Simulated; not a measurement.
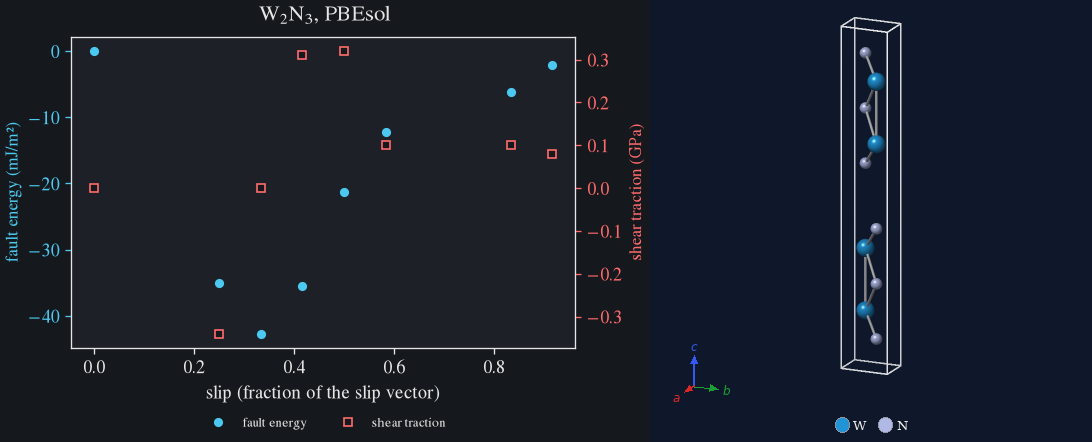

The picture above shows the fault energy and shear traction against slip for W₂N₃, space group P6_3/mmc (No. 194). The cell is drawn beside the plot.

Structure:
```
CELL_PARAMETERS angstrom
-2.88466 0.00000 0.00000
-1.44233 -2.49819 0.00000
0.00000 0.00000 15.89440
ATOMIC_POSITIONS crystal
W 0.66667 0.66667 0.65871
W 0.33333 0.33333 0.34129
W 0.33333 0.33333 0.15871
W 0.66667 0.66667 0.84129
N 0.66667 0.66667 0.41118
N 0.33333 0.33333 0.58882
N 0.33333 0.33333 0.91118
N 0.66667 0.66667 0.08882
N 0.66667 0.66667 0.25000
N 0.33333 0.33333 0.75000
```

Method: rigid slide of a crystal across a plane by tilting cell vector c, one fault a cell, unrelaxed, by plane-wave density functional theory with PAW datasets, free energies less that of the undisturbed cell; scalar-relativistic. Level: PBEsol, no spin polarisation.

wave cutoff 420 eV; k mesh 15×15×3; occupations Gaussian; smearing width 0.15 eV; k shift (0, 0, 0) (mesh steps); start relaxed; height of the cut 0 (fraction of cell vector c); slip vector (1, 1) (multiples of cell vectors a and b).

The points at slip 0.0833, 0.1667, 0.6667 and 0.7500 are left out of the plot. What values does the calculation give there?

```csv
slip (fraction of the slip vector),fault energy (mJ/m²),shear traction (GPa)
0.0833,-4.1,-0.21
0.1667,-18.0,-0.42
0.6667,-11.0,0.00
0.7500,-9.9,0.06
```

Timing: 12 of the runs behind this (PBEsol single point; inputs of 10 atoms) took 9.6 to 31 s of wall time each (median 23 s), on 2 threads of Intel Xeon at 2.8 GHz (Skylake/Cascade Lake). Launch command: `dft run input.yaml --threads 2 --pin off --max-ram 5120MiB --backend cpu --events-out ev --progress --plain --runs-dir out`. The hosts were shared, so the times are rough. The program was a development build.
